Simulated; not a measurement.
**Two runs on GaAs**

System: GaAs (Imm2, 2 atoms in the cell).
Method of the first run: DFT PBE, scalar-relativistic, plane waves, PAW, no spin polarisation.

The structure derives from an entry of the Crystallography Open Database. Text and figures count atoms from 1; the logs count them from 0 in places.

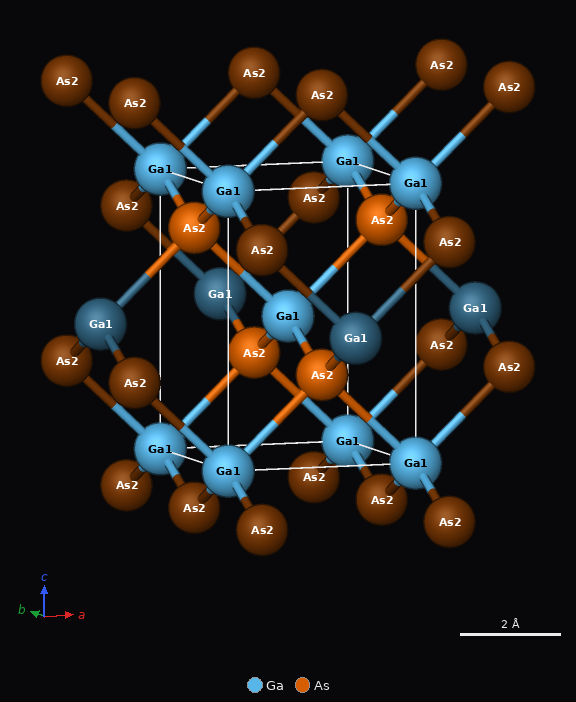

Fig. 1: The structure (ball-and-stick view of the cell 2 times as large as that of the calculation, set on its symmetry axes, seen slightly off an axis; neighbours outside the cell are drawn fainter; atoms are numbered from 1 in the order of the input). An atom can appear more than once, as a periodic image.

**The input, the first run**
```yaml
crystal:
  lattice:
    - [0.0, 2.82685, 2.82685]
    - [2.82685, 0.0, 2.82685]
    - [2.82685, 2.82685, 0.0]
  atoms:
    - { symbol: Ga, position: [0.0, 0.0, 0.0] }
    - { symbol: As, position: [0.6704061057, 0.6704061057, 0.8295938943] }
basis:
  ecutwfc: 420
kpoints:
  mp_grid: { grid: [10, 10, 10] }
hamiltonian:
  xc: pbe
scf:
  occupations: { method: gaussian, width: 0.05 }
output:
  forces: true
  stress: true
  eigenvalues: true
```

Command:
```bash
dft run input.yaml --threads 1 --pin off --max-ram 2560MiB --backend cpu --events-out ev --progress --plain --runs-dir out
```

Hardware: 1 thread of Intel Xeon @ 2.50GHz (Skylake/Cascade Lake), 16 GiB of memory available, shared host.

**Output, shortened to warnings, some set-up lines, iterations and results (the first run)**
```
Basis set: ecut = 420 eV, 893 PW (Γ), exchange–correlation on 54×54×54 points (8 copies of the dense FFT grid, shifted against one another)
Symmetry: 4 space group operations
k-points: 171 of 1000 (time reversal used)
Initial density: superposition of atomic densities (neutral atoms: chi_scale 0, normalization atom), corrected by the library's trained network
[...]
SCF iter   1: F=—  HF=-8638.956880 eV  |F-HF|=—  |Δ(HF+E_count)|=         —  Δρ=1.61e-3  dr2=1.33e-3  ethr=1.77e-3  ⟨swp⟩=6.0  Hψ=15802  notcnv=0
SCF iter   2: F=—  HF=-8638.956790 eV  |F-HF|=—  |Δ(HF+E_count)|=   9.06e-5  Δρ=9.45e-4  dr2=5.66e-4  ethr=4.75e-6  ⟨swp⟩=2.1  Hψ=5932  notcnv=0
SCF iter   3: F=—  HF=-8638.956884 eV  |F-HF|=—  |Δ(HF+E_count)|=   9.45e-5  Δρ=2.96e-4  dr2=5.34e-5  ethr=2.02e-6  ⟨swp⟩=2.0  Hψ=5473  notcnv=0
SCF iter   4: F=—  HF=-8638.956799 eV  |F-HF|=—  |Δ(HF+E_count)|=   8.50e-5  Δρ=1.83e-4  dr2=2.76e-5  ethr=1.91e-7  ⟨swp⟩=2.0  Hψ=5467  notcnv=0
SCF iter   5: F=—  HF=-8638.956805 eV  |F-HF|=—  |Δ(HF+E_count)|=   5.80e-6  Δρ=8.81e-5  dr2=4.85e-6  ethr=9.85e-8  ⟨swp⟩=2.0  Hψ=5473  notcnv=0
SCF iter   6: F=—  HF=-8638.956805 eV  |F-HF|=—  |Δ(HF+E_count)|=   2.05e-7  Δρ=3.59e-5  dr2=4.83e-7  ethr=1.73e-8  ⟨swp⟩=2.0  Hψ=5473  notcnv=0
SCF iter   7: F=—  HF=-8638.956805 eV  |F-HF|=—  |Δ(HF+E_count)|=   2.93e-7  Δρ=1.99e-5  dr2=1.20e-7  ethr=3.57e-10  ⟨swp⟩=5.5  Hψ=14423  notcnv=0
SCF iter   8: F=-8638.956805 eV  HF=-8638.956805 eV  |F-HF|=1.78e-8  |Δ(HF+E_count)|=   1.41e-8  Δρ=6.88e-6  dr2=1.61e-8  ethr=3.57e-10  ⟨swp⟩=5.0  Hψ=13531  notcnv=0
SCF 1 converged in 8 iterations: F = -8638.956805 eV  dr2 = 1.61e-8
SCF converged after 8 iterations
Free energy (F): -8638.956805 eV
Harris-Foulkes:  -8638.956805 eV  (|F-HF|=1.78e-8)
Internal energy: -8638.956529 eV  (E = F + TS)
E sigma→0 (E₀):  -8638.956667 eV
Entropy (-TS):   -0.000277 eV (-0.138 meV/atom)
Fermi energy:    8.656777 eV
--- Per-component energies (eV) ---
  E_band       = -316.485774
  E_kinetic    = 220.472195
  E_local      = -3958.213952  (includes V_loc(G=0)·N_el)
  E_nonlocal   = -246.384626
  E_hartree    = 1991.634665
  E_xc         = -149.076107
  E_vxc        = -138.216642  (∫ρ·V_xc dr)
  E_paw        = -3823.078173  (= ΣΔE_a)
  E_vpaw       = -177.416353  (= ΣTr[D̂ρ^β])
  E_aug_tail   = -0.000108  (compensation charges beyond the density's cutoff)
  E_ewald      = -2674.310422
  E_smearing   = -0.000277  (= −TS)
  E_closure    = -0.000000  (closes the sum)
  Σ components = -8638.956805   (vs F -8638.956805, Δ=0.00e0)
--- Forces (eV/Å), atoms counted from 1 ---
  atom   1  Ga    -0.00000000    -0.00000000    -3.56479826
  atom   2  As    -0.00000000    -0.00000000     3.56480239
  max |Σ_I F_I| component: 4.13e-6 eV/Å
--- Stress (GPa, compression-positive) ---
       11.399389     -13.448832       0.000000
      -13.448832      11.399389       0.000000
        0.000000       0.000000       3.803370
  P = ⅓ Tr σ = 8.8674 GPa (88.674 kbar)
```

The second run used a changed input.

**The two runs side by side**

| quantity | the first run | the second run |
| --- | --- | --- |
| outcome | converged | converged |
| free energy per atom (eV) | −4319.4784 | −4319.5901 |
| pressure (GPa) | 8.87 | 7.71 |
| largest force (eV/Å) | 3.565 | 4.840 |
| SCF iterations | 8 | 7 |
| irreducible k-points | 171 | 282 |
| plane waves at Γ | 893 | 893 |
| wall time (shared host) | 13 s | 17 s |

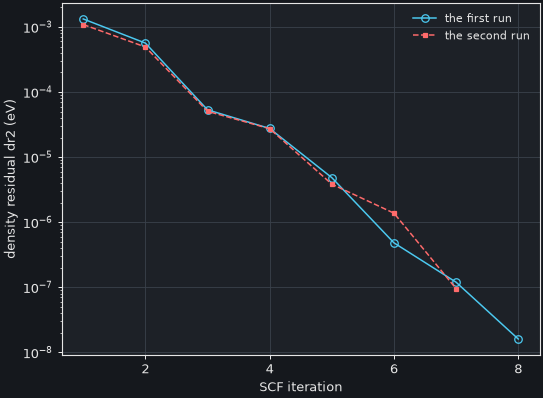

Fig. 2: Convergence of the two runs: density residual dr2 against the SCF iteration. The first run takes 8 iterations in all, and the second run takes 7.

Which change of the input explains these differences?

The change (lines with − go, lines with + come):
```diff
-    - { symbol: As, position: [0.6704061057, 0.6704061057, 0.8295938943] }
+    - { symbol: As, position: [0.7897969471, 0.7897969471, 0.6539216705] }
```

With the same functional and potentials, the second run lies 111.7 meV per atom lower. The pressure goes from 8.87 to 7.71 GPa. The largest force goes from 3.565 to 4.840 eV/Å. The SCF takes 7 iterations against 8. The irreducible k-points go from 171 to 282.

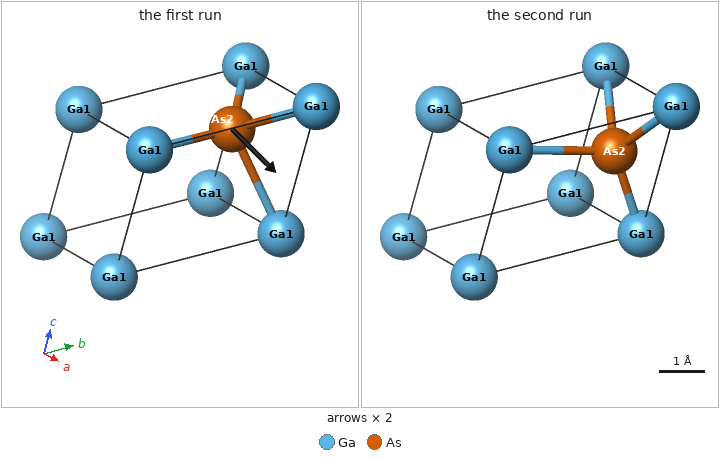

Fig. 3: The two input geometries at one scale (ball-and-stick view of the cell of the calculation, seen slightly off an axis). The black arrows on the first give the shifts of the atoms relative to the cell, magnified 2 times. As2 moves most: 0.71 Å. Ga stays in place. The cell doesn't change. Among the contacts that change: Ga1–As2 2.733 → 2.135 Å.

**Output, shortened to warnings, some set-up lines, iterations and results (the second run)**
```
Basis set: ecut = 420 eV, 893 PW (Γ), exchange–correlation on 54×54×54 points (8 copies of the dense FFT grid, shifted against one another)
Symmetry: 2 space group operations
k-points: 282 of 1000 (time reversal used)
Initial density: superposition of atomic densities (neutral atoms: chi_scale 0, normalization atom), corrected by the library's trained network
[...]
SCF iter   1: F=—  HF=-8639.180242 eV  |F-HF|=—  |Δ(HF+E_count)|=         —  Δρ=1.32e-3  dr2=1.09e-3  ethr=1.77e-3  ⟨swp⟩=5.9  Hψ=25947  notcnv=0
SCF iter   2: F=—  HF=-8639.180120 eV  |F-HF|=—  |Δ(HF+E_count)|=   1.22e-4  Δρ=8.07e-4  dr2=4.93e-4  ethr=3.88e-6  ⟨swp⟩=2.2  Hψ=9485  notcnv=0
SCF iter   3: F=—  HF=-8639.180179 eV  |F-HF|=—  |Δ(HF+E_count)|=   5.86e-5  Δρ=2.98e-4  dr2=5.07e-5  ethr=1.76e-6  ⟨swp⟩=2.0  Hψ=9025  notcnv=0
SCF iter   4: F=—  HF=-8639.180103 eV  |F-HF|=—  |Δ(HF+E_count)|=   7.57e-5  Δρ=1.85e-4  dr2=2.74e-5  ethr=1.81e-7  ⟨swp⟩=2.0  Hψ=8942  notcnv=0
SCF iter   5: F=—  HF=-8639.180114 eV  |F-HF|=—  |Δ(HF+E_count)|=   1.15e-5  Δρ=7.89e-5  dr2=3.85e-6  ethr=9.79e-8  ⟨swp⟩=2.0  Hψ=9025  notcnv=0
SCF iter   6: F=—  HF=-8639.180116 eV  |F-HF|=—  |Δ(HF+E_count)|=   1.69e-6  Δρ=6.12e-5  dr2=1.38e-6  ethr=1.37e-8  ⟨swp⟩=2.0  Hψ=9025  notcnv=0
SCF iter   7: F=-8639.180115 eV  HF=-8639.180115 eV  |F-HF|=1.85e-7  |Δ(HF+E_count)|=   8.38e-7  Δρ=1.68e-5  dr2=9.56e-8  ethr=3.57e-10  ⟨swp⟩=3.0  Hψ=21707  notcnv=0
SCF 1 converged in 7 iterations: F = -8639.180115 eV  dr2 = 9.56e-8
SCF converged after 7 iterations
Free energy (F): -8639.180115 eV
Harris-Foulkes:  -8639.180115 eV  (|F-HF|=1.85e-7)
Internal energy: -8639.180061 eV  (E = F + TS)
E sigma→0 (E₀):  -8639.180088 eV
Entropy (-TS):   -0.000054 eV (-0.027 meV/atom)
Fermi energy:    8.693394 eV
--- Per-component energies (eV) ---
  E_band       = -315.021866
  E_kinetic    = 220.240581
  E_local      = -3947.801839  (includes V_loc(G=0)·N_el)
  E_nonlocal   = -246.213334
  E_hartree    = 1987.379147
  E_xc         = -148.963096
  E_vxc        = -138.083373  (∫ρ·V_xc dr)
  E_paw        = -3823.368189  (= ΣΔE_a)
  E_vpaw       = -177.930053  (= ΣTr[D̂ρ^β])
  E_aug_tail   = -0.000116  (compensation charges beyond the density's cutoff)
  E_ewald      = -2680.453217
  E_smearing   = -0.000054  (= −TS)
  E_closure    = -0.000000  (closes the sum)
  Σ components = -8639.180115   (vs F -8639.180115, Δ=0.00e0)
--- Forces (eV/Å), atoms counted from 1 ---
  atom   1  Ga    -2.70436869    -2.70436869     2.96598852
  atom   2  As     2.70436345     2.70436345    -2.96600096
  max |Σ_I F_I| component: 1.24e-5 eV/Å
--- Stress (GPa, compression-positive) ---
        8.083096       9.252165      -8.027796
        9.252165       8.083096      -8.027796
       -8.027797      -8.027797       6.971504
  P = ⅓ Tr σ = 7.7126 GPa (77.126 kbar)
```

For the second run: The cell is under a pressure of 7.7 GPa at this level, so it is not at its volume of zero pressure.
